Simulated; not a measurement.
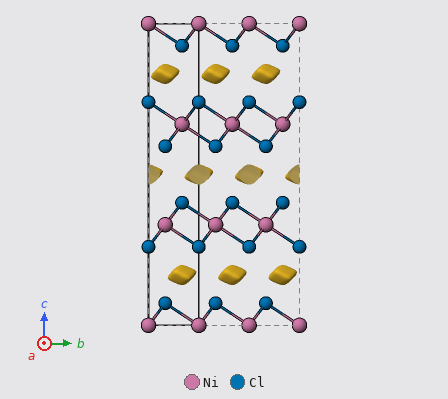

Crystal voids of NiCl2 in space group R-3m: the yellow surface encloses the regions where the procrystal electron density, the sum of the densities of spherically averaged neutral Hartree-Fock atoms, is below 0.002 e/bohr³ (3×3×1 cells, view along the a axis). No self-consistent density enters. Pale faces close the region where the drawn box cuts it.

The cell is taken from a calculation's input that goes back to an entry of the Crystallography Open Database (an earlier step may have relaxed or displaced it).

```cif
data_structure
_symmetry_space_group_name_H-M 'P 1'
_symmetry_Int_Tables_number 1
_cell_length_a 3.4691
_cell_length_b 3.4691
_cell_length_c 18.0034
_cell_angle_alpha 90.000
_cell_angle_beta 90.000
_cell_angle_gamma 120.000
_cell_volume 187.64
loop_
_atom_site_label
_atom_site_type_symbol
_atom_site_fract_x
_atom_site_fract_y
_atom_site_fract_z
_atom_site_occupancy
Ni1 Ni 0.00000 0.00000 0.00000 1
Cl1 Cl 0.33333 0.66667 0.92687 1
Cl2 Cl 0.00000 0.00000 0.73979 1
Ni2 Ni 0.66667 0.33333 0.33333 1
Cl3 Cl 0.00000 0.00000 0.26021 1
Cl4 Cl 0.66667 0.33333 0.07313 1
Ni3 Ni 0.33333 0.66667 0.66667 1
Cl5 Cl 0.66667 0.33333 0.59354 1
Cl6 Cl 0.33333 0.66667 0.40646 1
```

What share of the cell is void by this measure?

Answer. The voids take about 2.5 % of the cell (4.7 Å³ of 187.6 Å³) and are bounded by about 21 Å² of surface per cell.

What shape does the empty space take in three dimensions?

Answer. They are isolated pockets that do not connect across cells.

How low does the density fall, and where?

Answer. To about 0.001 e/bohr³ near 0.00, 0.00, 0.50 (fractional), 2.6 Å from the nearest nucleus.

At what density do the voids first join through the crystal?

Answer. At about 0.0026 e/bohr³, as a two-dimensional network in layers parallel to (001).

Run time: the run behind this (3 atoms in its input, 2 SCF iterations) took 2.4 min on one thread of Arm Neoverse V2. Command: `dft run input.yaml --threads 1 --pin off --max-ram 2560MiB --backend cpu --events-out ev --progress --plain --runs-dir out`. The host was shared with other jobs. The program was a development build.
